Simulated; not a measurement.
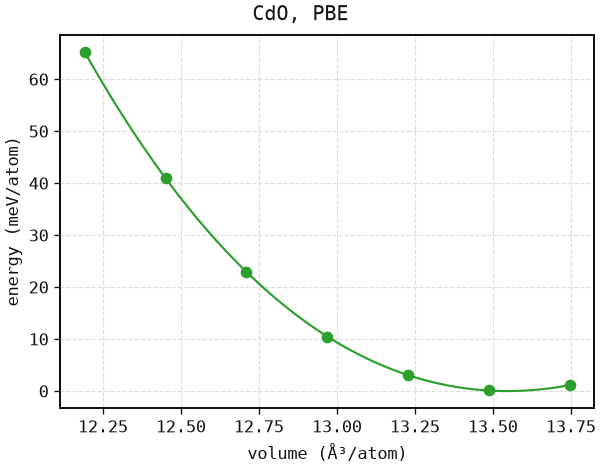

The figure shows the energy against volume for CdO, space group Fm-3m (No. 225).

Starting cell:
```cif
data_structure
_symmetry_space_group_name_H-M 'P 1'
_symmetry_Int_Tables_number 1
_cell_length_a 3.3227
_cell_length_b 3.3227
_cell_length_c 3.3227
_cell_angle_alpha 60.000
_cell_angle_beta 60.000
_cell_angle_gamma 60.000
_cell_volume 25.94
loop_
_atom_site_label
_atom_site_type_symbol
_atom_site_fract_x
_atom_site_fract_y
_atom_site_fract_z
_atom_site_occupancy
Cd1 Cd 0.00000 0.00000 0.00000 1
O1 O 0.50000 0.50000 0.50000 1
```

Method: all-electron LAPW DFT, no spin polarisation; energies at scaled volumes of the given cell, shape and fractions fixed, counted from the fit's minimum, third-order Birch-Murnaghan fit. Level: PBE.

```csv
setting,value
k mesh,10×10×10
occupations,Fermi–Dirac
smearing width,0.05 eV
potentials,"all electron LAPW, scalar relativistic"
program settings,basis error eV/atom 0.0005
```

This calculation gives: equilibrium volume 13.55 Å³/atom and bulk modulus 126 GPa.

Now O is replaced by Se on all its sites, which gives CdSe in the same structure. The second calculation uses k mesh 8×8×8. How do these quantities change?

The equilibrium volume rises from 13.55 to 23.61 Å³/atom (+74 %) and the bulk modulus falls from 126 to 60 GPa (−52 %).

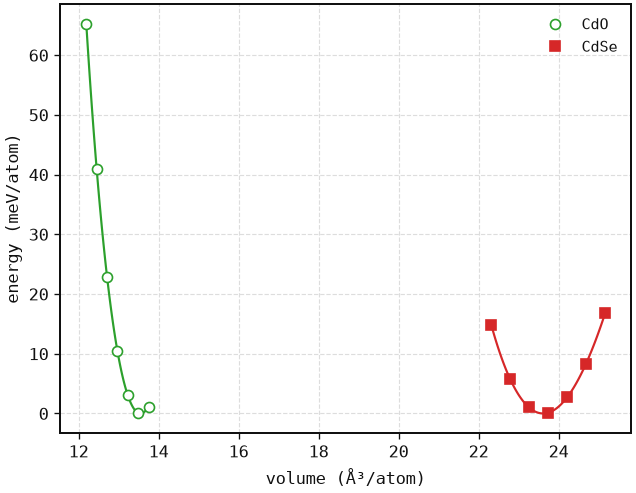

The two results together.

V0 and the bulk modulus come from third-order Birch–Murnaghan fits.

Time and hardware: of two timed runs behind this (PBE equation of state; inputs of 2 atoms), the shorter needed 34 s of wall time and the longer 62 s, on one thread of AMD EPYC 9R45 (Zen 5) or Arm Neoverse V2. The hosts were shared with other jobs. The program was a development build.
